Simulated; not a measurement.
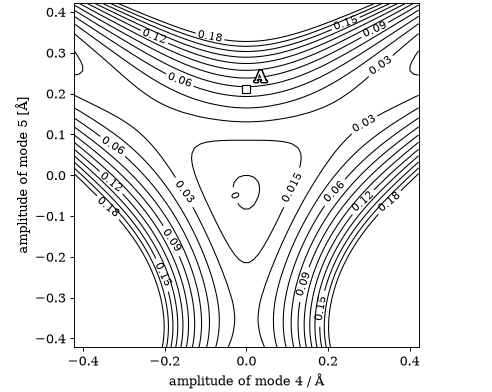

Au (P6_3/mmc, No. 194; 2 atoms in the cell). The energy is mapped over two normal modes frozen in (zone-centre modes of the 2-atom cell of this scan). Coordinates scanned: (1) amplitude of mode 4 (34 cm⁻¹), largest displacement; (2) amplitude of mode 5 (34 cm⁻¹), largest displacement. Nothing is relaxed (the cell and all other modes fixed). The grid has 5 × 5 points; 15 points were computed and 10 follow by symmetry. Points are written as (first, second). Energies: eV per cell, counted from the lowest grid point. Method: DFT PBE, scalar-relativistic, plane waves, PAW. Settings: cutoff 420 eV, k-mesh 18×18×10 in the order of the run's cell vectors, gaussian smearing 0.15 eV, no spin polarisation.

Drawn: contour lines labelled in eV (none above 0.18), the point A. Between grid points the surface is interpolated.

Q: Is A at rest? If not, where is it pushed?

A: A, at (0.00 Å, 0.21 Å), is not a stationary point. The computed force is nearly zero along the first coordinate and 0.81 eV for each Å towards smaller values of the second coordinate.

Time and hardware: the run behind this (2 atoms in its input) took 8 min (wall time) on one thread of AMD EPYC 7R43 (Zen 3). Launch command: `dft run input.yaml --threads 1 --pin off --max-ram 2048MiB --backend cpu --events-out ev --progress --plain --runs-dir out`. The host was shared with other jobs. The program was a development build.
